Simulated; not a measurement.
# CaO: geometry relaxation (part 2 of 2)

Continued. System: CaO (2 atoms in the cell). Method: DFT PBE, scalar-relativistic, plane waves, PAW, no spin polarisation; cutoff 420 eV, 8×8×8 k-mesh, Gaussian smearing of 0.02 eV. The structure derives from an entry of the Crystallography Open Database.

Geometry of the input (Å; fractional positions):
```
0.0000  2.4490  2.4490
2.4490  0.0000  2.4490
2.4490  2.4490  0.0000
Ca 0.0000  0.0000  0.0000
O  0.5000  0.5000  0.5000
```

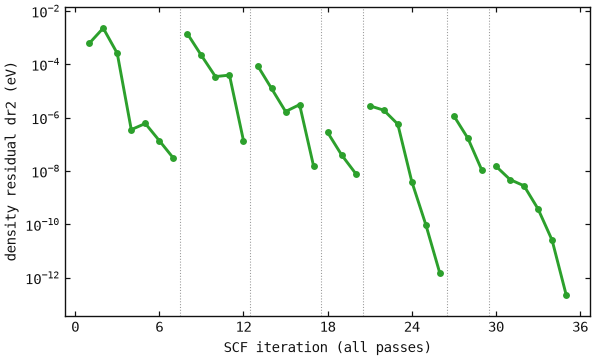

Convergence of the self-consistent field: density residual dr2 against the SCF iteration. The dotted lines part the SCF passes of the relaxation: geometry steps, rejected trials and re-solves on a re-selected basis. The 7 passes take 3 to 7 iterations each, 35 in all.

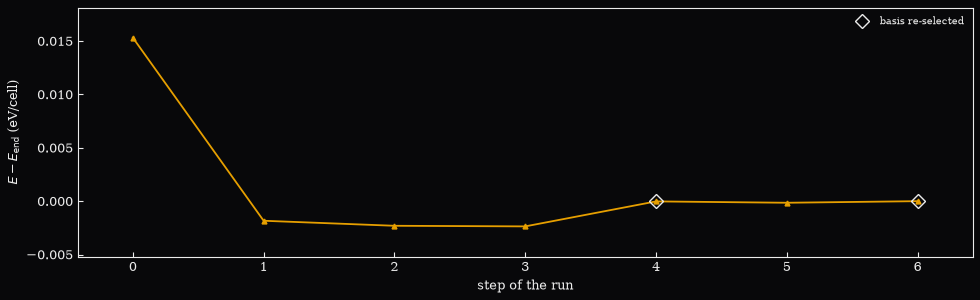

Progress of the relaxation, step by step (the first geometry is step 0 here and step 1 in the log).

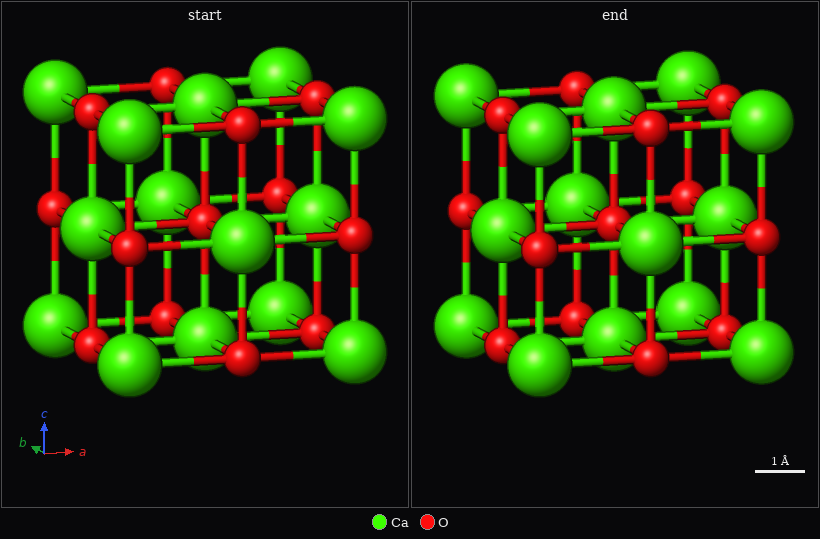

Before (left) and after (right) the relaxation, at one scale (ball-and-stick view of the cell 4 times as large as that of the calculation, set on its symmetry axes, seen slightly off an axis). The atoms keep their places relative to the cell (all moves are under 0.005 Å). Cell: a = b = c 4.898 → 4.831 Å (−1.4 %). Volume −4.1 %. Among the contacts that change: Ca1–O2 2.449 → 2.415 Å. The space group stays Fm-3m (No. 225). The energy falls by 15.5 meV per cell of the calculation in 4 geometry steps. All forces vanish by symmetry, so only the cell relaxes. The pressure goes from −3.99 to −0.01 GPa. 1 further SCF at an unchanged geometry re-selected the plane-wave basis for the new cell. The energy change given includes the shifts at the re-selections in mid-walk, which come without any move. A last SCF at the same geometry on a re-selected plane-wave basis shifts the energy by +0.1 meV per cell of the calculation. (Atoms are counted from 1 in the order of the input.)

```
basis re-selected at this cell: Δ(F+E_penalty+E_count) = +1.499e-4 eV, ΔP = -0.004 GPa vs the last step (what re-selecting the basis moved, of the pressure what is left beyond the Pulay correction that the steps carried, after the strain that the cell walked since its last selection, with what the two solves' SCF thresholds leave and, on support functions, any second-order correction that the steps lacked; it is no measure of the basis error at this ecutwfc). This SCF's stress stands 5.98e-3 GPa from its target on what of the cell is left free (relax.cell.stress_tol is 5.00e-2 GPa) and its largest allowed force component is 7.46e-30 eV/Å (relax.f_tol is 5.00e-3 eV/Å): within both
SCF converged after 6 iterations
Free energy (F): -2387.722748 eV
Harris-Foulkes:  -2387.722748 eV  (|F-HF|=4.55e-13)
Internal energy: -2387.722748 eV  (E = F + TS)
E sigma→0 (E₀):  -2387.722748 eV
Fermi energy:    9.356193 eV
--- Per-component energies (eV) ---
  E_band       = -103.973548
  E_kinetic    = 455.686951
  E_local      = -899.551523  (includes V_loc(G=0)·N_el)
  E_nonlocal   = 111.438342
  E_hartree    = 298.313677
  E_xc         = -213.170115
  E_vxc        = -268.183996  (∫ρ·V_xc dr)
  E_paw        = -1016.248049  (= ΣΔE_a)
  E_vpaw       = -99.993068  (= ΣTr[D̂ρ^β])
  E_aug_tail   = 0.002388  (compensation charges beyond the density's cutoff)
  E_ewald      = -1124.194420
  E_smearing   = -0.000000  (= −TS)
  E_closure    = 0.000000  (closes the sum)
  Σ components = -2387.722748   (vs F -2387.722748, Δ=0.00e0)
--- Forces (eV/Å), atoms counted from 1 ---
  atom   1  Ca    -0.00000000     0.00000000    -0.00000000
  atom   2  O      0.00000000    -0.00000000     0.00000000
  max |Σ_I F_I| component: 1.30e-29 eV/Å
--- Stress (GPa, compression-positive) ---
       -0.005980      -0.000000      -0.000000
       -0.000000      -0.005980      -0.000000
        0.000000      -0.000000      -0.005980
  P = ⅓ Tr σ = -0.0060 GPa (-0.060 kbar)
--- Band table (eV; the first three rows and the last of 29) ---
  k-point 0: bands = ["-30.1752", "-10.9510", "-10.9510", "-10.9510", "-7.9602", "7.5273", "7.5273", "7.5273", "12.1344", "13.7264", "13.7264", "13.7264"]
  k-point 1: bands = ["-30.1614", "-11.1446", "-10.9586", "-10.9586", "-7.7561", "7.0004", "7.3247", "7.3247", "12.8141", "13.6842", "13.9841", "13.9841"]
  k-point 2: bands = ["-30.1278", "-11.5387", "-10.9767", "-10.9767", "-7.3352", "6.0186", "6.8892", "6.8892", "13.7414", "14.2663", "14.6598", "14.6598"]
  k-point 28: bands = ["-30.0503", "-11.3469", "-11.3446", "-11.3446", "-7.3678", "6.2737", "6.4735", "6.4735", "13.8016", "13.8016", "15.8119", "16.9650"]
--- Relaxed structure (5 steps of the walk, 5 accepted, 2 SCFs on fresh bases) ---
  F+E_penalty+E_count = -2387.72274751 eV   max|allowed force component| = 7.461e-30 eV/Å   (the final SCF, on the basis selected at the relaxed cell)
  cell:  # Å, volume = 28.1857 Å³
    - [3.1049805981746878e-34, 2.415459617606413, 2.415459617606413]
    - [2.415459617606413, -8.128754172348744e-34, 2.415459617606413]
    - [2.415459617606413, 2.415459617606413, 2.3829345913137985e-36]
  atoms:
    - { symbol: Ca, position: [-1.4335687196594904e-36, 3.686319564843306e-36, 5.324683815885995e-36] }
    - { symbol: O, position: [0.5, 0.5, 0.5] }
```

### Trajectory as extended XYZ (Å, eV, eV/Å), 7 frames, from step=1 to step=7
```
2
Lattice="0.0000 2.4490 2.4490 2.4490 0.0000 2.4490 2.4490 2.4490 0.0000" Properties=species:S:1:pos:R:3:forces:R:3 step=1 energy=-2387.70743 pressure_GPa=-3.99
Ca    0.0000    0.0000    0.0000    0.0000   0.0000   0.0000
O     2.4490    2.4490    2.4490    0.0000   0.0000   0.0000
2
Lattice="0.0000 2.4069 2.4069 2.4069 0.0000 2.4069 2.4069 2.4069 0.0000" Properties=species:S:1:pos:R:3:forces:R:3 step=2 energy=-2387.72458 pressure_GPa=1.34
Ca    0.0000    0.0000    0.0000    0.0000   0.0000   0.0000
O     2.4069    2.4069    2.4069    0.0000   0.0000   0.0000
2
Lattice="0.0000 2.4172 2.4172 2.4172 0.0000 2.4172 2.4172 2.4172 0.0000" Properties=species:S:1:pos:R:3:forces:R:3 step=3 energy=-2387.72505 pressure_GPa=-0.08
Ca    0.0000    0.0000    0.0000    0.0000   0.0000   0.0000
O     2.4172    2.4172    2.4172    0.0000   0.0000   0.0000
2
Lattice="0.0000 2.4166 2.4166 2.4166 0.0000 2.4166 2.4166 2.4166 0.0000" Properties=species:S:1:pos:R:3:forces:R:3 step=4 energy=-2387.72511 pressure_GPa=-0.00
Ca    0.0000    0.0000    0.0000    0.0000   0.0000   0.0000
O     2.4166    2.4166    2.4166    0.0000   0.0000   0.0000
2
Lattice="0.0000 2.4166 2.4166 2.4166 0.0000 2.4166 2.4166 2.4166 0.0000" Properties=species:S:1:pos:R:3:forces:R:3 step=5 energy=-2387.72277 pressure_GPa=-0.16
Ca    0.0000    0.0000    0.0000    0.0000   0.0000   0.0000
O     2.4166    2.4166    2.4166    0.0000   0.0000   0.0000
2
Lattice="0.0000 2.4155 2.4155 2.4155 0.0000 2.4155 2.4155 2.4155 0.0000" Properties=species:S:1:pos:R:3:forces:R:3 step=6 energy=-2387.72290 pressure_GPa=-0.00
Ca    0.0000    0.0000    0.0000    0.0000   0.0000   0.0000
O     2.4155    2.4155    2.4155    0.0000   0.0000   0.0000
2
Lattice="0.0000 2.4155 2.4155 2.4155 0.0000 2.4155 2.4155 2.4155 0.0000" Properties=species:S:1:pos:R:3:forces:R:3 step=7 energy=-2387.72275 pressure_GPa=-0.01
Ca    0.0000    0.0000    0.0000    0.0000   0.0000   0.0000
O     2.4155    2.4155    2.4155    0.0000   0.0000   0.0000
```

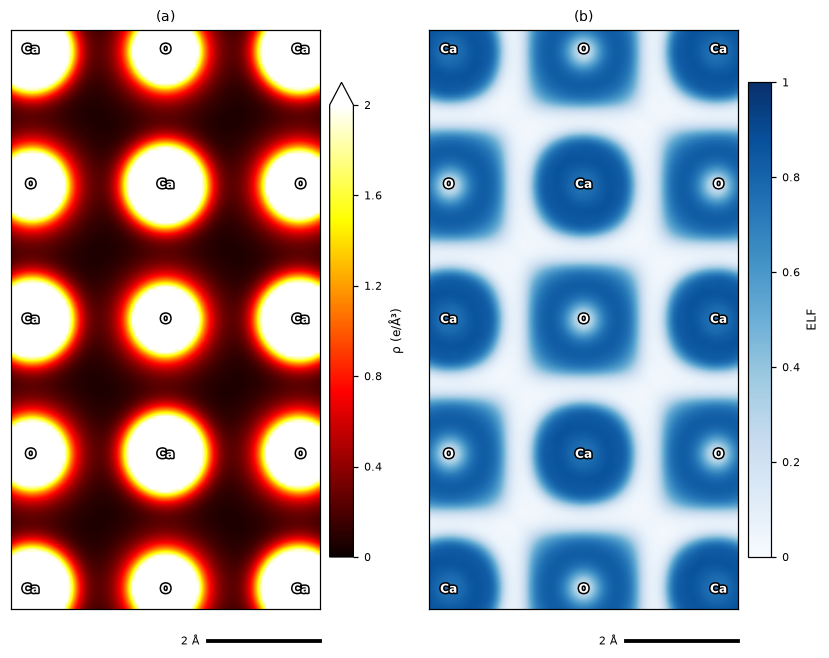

(a) valence electron density; (b) electron localisation function on the (010) plane of the conventional cell. The plane passes through Ca and O nuclei. Ca–O (2.42 Å): ρ is about 0.25 e/Å³ halfway; the ELF is about 0.10 at the midpoint (a largely ionic contact). Away from the nuclei the density in this plane falls to 0.06 e/Å³ at its lowest. The strong features right at Ca lie inside the PAW spheres (semicore, d or f shells) and say nothing about bonding. The plotted fields are those of the smooth pseudo-waves, so they aren't physical inside the PAW spheres.

### Results in brief

```tsv
quantity	value
outcome	converged
space group (tolerance 0.01 Å)	Fm-3m (225)
electrons treated	16
free energy	−2387.7227 eV
Fermi energy	9.356 eV
gap on the k-point mesh	3.66 eV
pressure	−0.01 GPa
final volume	28.19 Å³
largest force (length of the vector) at the end	under 0.001 eV/Å
final cell	a = 3.416 Å, b = 3.416 Å, c = 3.416 Å, α = 60.00°, β = 60.00°, γ = 60.00°
hardware	1 thread of Arm Neoverse V2, 24 GiB of memory available, shared host
wall time	4.4 s
peak memory	0.27 GiB
```
